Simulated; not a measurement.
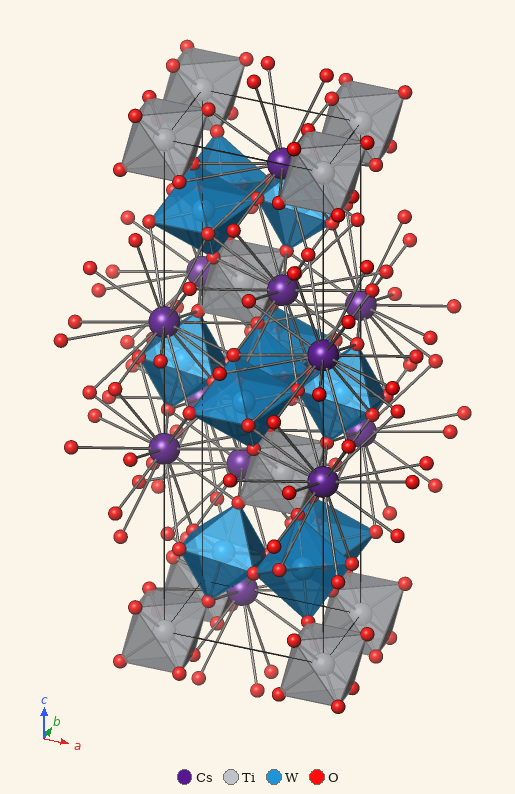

The figure gives a polyhedral picture of the atoms, viewed slightly off an axis. The edges of the conventional unit cell are marked. Some atoms of the next cells are drawn as well.

Cs2TiW3O12, space group R-3m (No. 166), a = 7.283 Å, b = 7.283 Å, c = 17.699 Å, α = 90.00°, β = 90.00°, γ = 120.00°. The model was built from a structure listed in the Materials Project. Earlier steps of the study, as a rule a relaxation of our own, may have changed the cell and positions, so they can lie some per cent off the listed ones. It went into a calculation with the program.

This one geometry was computed with an electronic-structure code (DFT, plane waves, PAW) at five levels of theory: PBE0, PBE, PBE with spin-orbit coupling, HSE06 and r2SCAN. It was relaxed beforehand with r2SCAN.

Question: Which level gives the highest pressure at this volume, and what does that say about its equilibrium volume?

Answer: Highest: PBE (4.6 GPa) and PBE with spin-orbit coupling (4.4 GPa), which points to the largest equilibrium volume. Lowest, with the smallest volume: PBE0 (-1.8 GPa) and HSE06 (-1.8 GPa). Levels within 0.5 GPa of each other can't be told apart.

Question: How does the band gap change with the level of theory?

Answer: PBE with spin-orbit coupling: a gap of 2.48 eV, indirect; PBE: a gap of 2.64 eV, indirect; r2SCAN: a gap of 2.93 eV, indirect; HSE06: a gap of 3.85 eV, indirect; PBE0: a gap of 4.59 eV, indirect.

Question: Collect the results in a table.

Answer:
| level | cutoff (eV) | k-mesh of the run's cell | gap (eV) | pressure (GPa) |
| --- | --- | --- | --- | --- |
| PBE0 | 420 | 4×4×4 | 4.59 | -1.8 |
| PBE | 420 | 4×4×4 | 2.64 | 4.6 |
| PBE with spin-orbit coupling | 420 | 4×4×4 | 2.48 | 4.4 |
| HSE06 | 420 | 4×4×4 | 3.85 | -1.8 |
| r2SCAN | 500 | 4×4×4 | 2.93 | 0.0 |

Gaps are taken on the k-mesh, the band path or extra points of each run.

Run times: 5 timed runs behind this (inputs of 18 atoms) took 4.3 s to 2.2 min of wall time each (median 6.5 s), on one NVIDIA H100 GPU, with 4 threads of AMD EPYC 7R13 (Zen 3). For example: PBE band structure, 4.3 s; r2SCAN single point, 5.1 s; PBE0 single point, 2 min; HSE06 single point, 2.2 min. This isn't a like-for-like benchmark. The hosts were shared with other jobs. The program was a development build.
